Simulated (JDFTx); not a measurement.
# A series of single points on Mg₂Ge

System: Mg₂Ge (3 atoms in the cell).
Method: Kohn-Sham DFT of a periodic cell, PBEsol, PseudoDojo-SR-PBEsol-0.4.1-standard, no spin polarisation (JDFTx 1.7.0 (patched build)).

The 7 runs differ only in the geometry, by an even scaling of the cell at fixed fractional positions. The structure derives from an entry of the Crystallography Open Database.

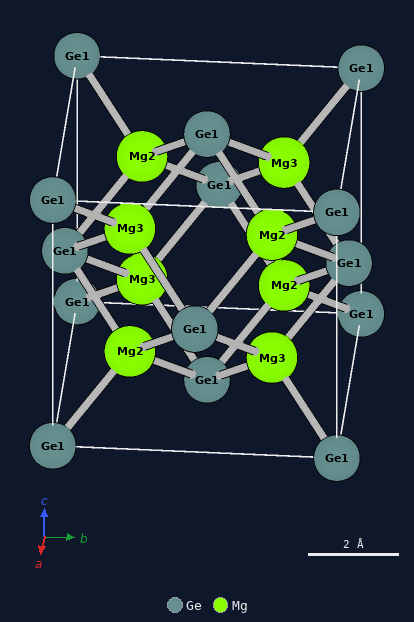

Figure 1. The structure of run 4 (ball-and-stick view of the cell 4 times as large as that of the calculation, set on its symmetry axes, seen at an oblique angle; atoms are numbered from 1 in the order of the input). An atom can appear more than once, as a periodic image.

### Input of run 4
```
lattice \
    0.0000000000     6.0263366114     6.0263366114 \
    6.0263366114     0.0000000000     6.0263366114 \
    6.0263366114     6.0263366114     0.0000000000
coords-type Lattice
ion Ge     0.0000000000     0.0000000000     0.0000000000 1
ion Mg     0.7500000000     0.7500000000     0.7500000000 1
ion Mg     0.2500000000     0.2500000000     0.2500000000 1

ion-species pseudo/Ge.upf
ion-species pseudo/Mg.upf
elec-cutoff 42 336
elec-ex-corr gga-PBEsol
kpoint-folding 7 7 7
elec-smearing Fermi 0.0018374661
elec-n-bands 24
electronic-SCF nIterations 100 energyDiffThreshold 1e-09
electronic-minimize nIterations 30 energyDiffThreshold 1e-7
forces-output-coords Cartesian

dump-name run.$VAR
dump End Ecomponents EigStats BandEigs Kpoints Forces Stress
```

Command:
```bash
jdftx -c 1 -i Mg2Ge.in -o Mg2Ge.out
```

Run 3 differs from it as follows:
```diff
-    0.0000000000     6.0263366114     6.0263366114 \
-    6.0263366114     0.0000000000     6.0263366114 \
-    6.0263366114     6.0263366114     0.0000000000
+    0.0000000000     5.9858901805     5.9858901805 \
+    5.9858901805     0.0000000000     5.9858901805 \
+    5.9858901805     5.9858901805     0.0000000000
```

### Results, with one run withheld

| run | volume per atom (Å³) | free energy per atom, from the lowest run given (meV) | pressure (GPa) | gap on the mesh (eV) |
| --- | --- | --- | --- | --- |
| 1 | 20.324 | 11.38 | 3.28 | 0.17 |
| 2 | 20.756 | 4.28 | 1.95 | 0.18 |
| 3 | 21.188 | ? | ? | ? |
| 4 | 21.621 | 0.00 | −0.33 | 0.22 |
| 5 | 22.053 | 2.17 | −1.31 | 0.23 |
| 6 | 22.486 | 6.85 | −2.19 | 0.25 |
| 7 | 22.918 | 13.80 | −2.98 | 0.26 |

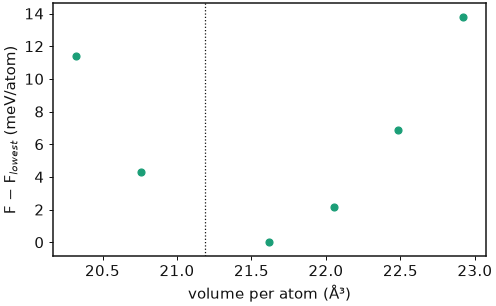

Figure 2. Free energy per atom of the runs given; the dotted line marks run 3.

What should run 3 give?

A cubic polynomial in V^(−2/3) (the Birch–Murnaghan form), fitted to the 6 runs given, misses them by at most 0.01 meV per atom. With x = V^(−2/3) − 0.12869 Å⁻², it reads F = 0.085029 − 637.02 x + 4.7493e+05 x² + 2.2065e+05 x³ (meV per atom). At run 3 it gives 0.60 meV per atom, and the run itself gives 0.60. The slope of the fit gives a pressure −dF/dV of 0.78 GPa there, and the run prints 0.75 GPa. The fit has its minimum at 21.493 Å³ per atom, where V d²F/dV² gives 52.7 GPa: the bulk modulus at this level, since symmetry fixes the shape and the positions. The gap on the mesh goes, without turning, from 0.17 eV in run 1 to 0.26 eV in run 7; run 3 has 0.20 eV. These are gaps of this functional on this mesh, which can miss the band edges; they aren't the measured gap.

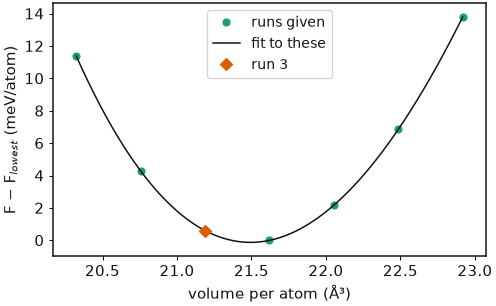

Figure 3. The fit and the withheld run.

### Some lines of the output (run 3)
```
[...]
unit cell volume = 428.959
     Etot =     -198.5885935029731684
        F =     -198.5886366184556096
	HOMO-LUMO gap: +0.007413
	Optical gap  : +0.040205 at state 0 ( [ +0.000000 +0.000000 +0.000000 ] spin 0 )
```

Run times: 7 timed runs behind this (PBEsol equation of state; inputs of 3 atoms) took 2.4 to 3.3 min of wall time each (median 2.5 min), on one thread of Arm Neoverse V1. The hosts were shared with other jobs, which can slow a run.
